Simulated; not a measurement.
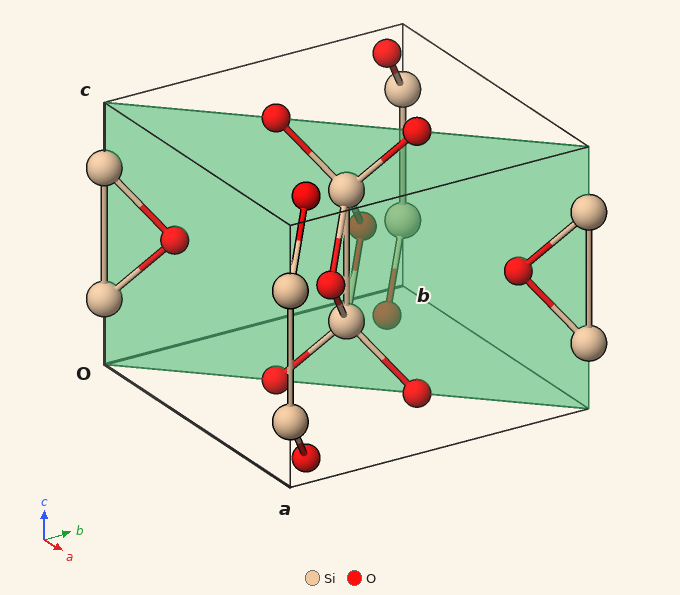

Crystal: SiO2, coordinates from a relaxation with the program, DFT, PBE-D3(BJ), plane waves, PAW. Every member of one family of equally spaced planes, hx + ky + lz = a whole number, that cuts the unit cell is shaded (one member passes through the origin O). All values are computed from the atomic coordinates in the standard setting (tolerance 0.002 Å).

a = 5.704 Å, b = 5.779 Å, c = 4.719 Å, α = 90.00°, β = 90.00°, γ = 90.00°.

> Index the planes.

(1 −1 0); the opposite sign names the same planes. The member next to the origin meets the axes a at 1, b at −1, c never.

> What is the spacing?

d = 4.059 Å.

> Which atoms of the cell lie in these planes (within 0.03 Å)?

all 4 Si, 4 of the 8 O.

Run time: the PBE-D3(BJ) relaxation behind this (6 atoms in its input) took 75 s of wall time on 2 threads (processor not recorded). The program was a development build.
